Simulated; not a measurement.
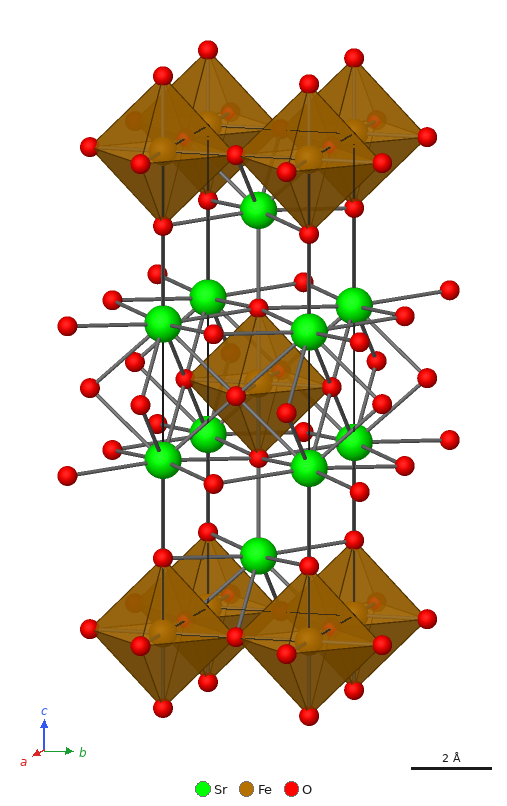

We look at a polyhedral model of the crystal slightly off an axis. Atoms at the boundary of the conventional unit cell (the box) are drawn once for each face, edge or corner they touch. A few atoms beyond the faces are included.

Size of the cell: a = 3.87 Å, b = 3.87 Å, c = 12.39 Å, α = 90.00°, β = 90.00°, γ = 90.00°.

The composition is Sr$_{2}$FeO$_{4}$.

### What kind of lattice is this?

Body-centred tetragonal.

### Determine the space group.

I4/mmm (No. 139), with Sr on 4e, Fe on 2a, O on 4e and O on 4c.

### What is the name of this structure type?

K₂NiF₄ type.

Its origin is a structure listed in the Materials Project. A relaxation with DFT PBE, scalar-relativistic, plane waves, PAW gave the geometry drawn.

Run time: the PBE cell relaxation behind this (7 atoms in its input) took 11 min (wall time) on one thread of Intel Xeon Gold 6455B (Sapphire Rapids), with a peak memory of 1.3 GiB. The host was shared, so the time is rough. The program was a development build.
